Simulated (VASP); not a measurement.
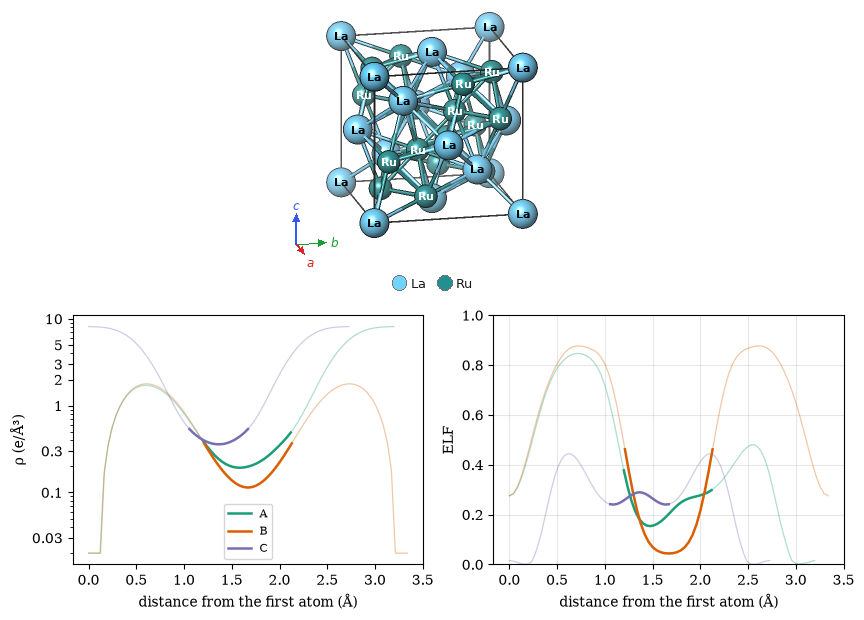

*LaRu₂. Valence charge density (pseudo) and electron localisation function along straight lines between neighbouring atoms. Thin, pale parts lie inside the atomic spheres. The structure is drawn too.*

Space group Fd-3m.

The calculation used Kohn-Sham DFT of a periodic cell, PBE, VASP PAW PBE potentials, recommended in VASP 6.6.1.

Core electrons are frozen (PAW), and the valence fields are smoothed inside the atomic spheres.

**Which curve belongs to which contact (La–La, La–Ru and Ru–Ru)? The first atom named is at distance zero.**

Curve A: La–Ru (3.20 Å): ρ is about 0.19 e/Å³ halfway; the ELF is about 0.20 at the midpoint: no shared electron pair shows on this line. Curve B: La–La (3.34 Å): the density is about 0.11 e/Å³ at the midpoint; the ELF is about 0.05 at the midpoint: no localised pair shows between them. Curve C: Ru–Ru (2.73 Å): ρ at the midpoint is about 0.36 e/Å³; the ELF is about 0.30 at the midpoint: no shared electron pair shows on this line.

Run time: the PBE single point behind this (6 atoms in its input) took 96 s on one MPI rank of Intel Xeon 6975P-C (Granite Rapids). Command: `mpirun -np 1 vasp_std > vasp.out`. The host was shared with other jobs, which can slow a run.
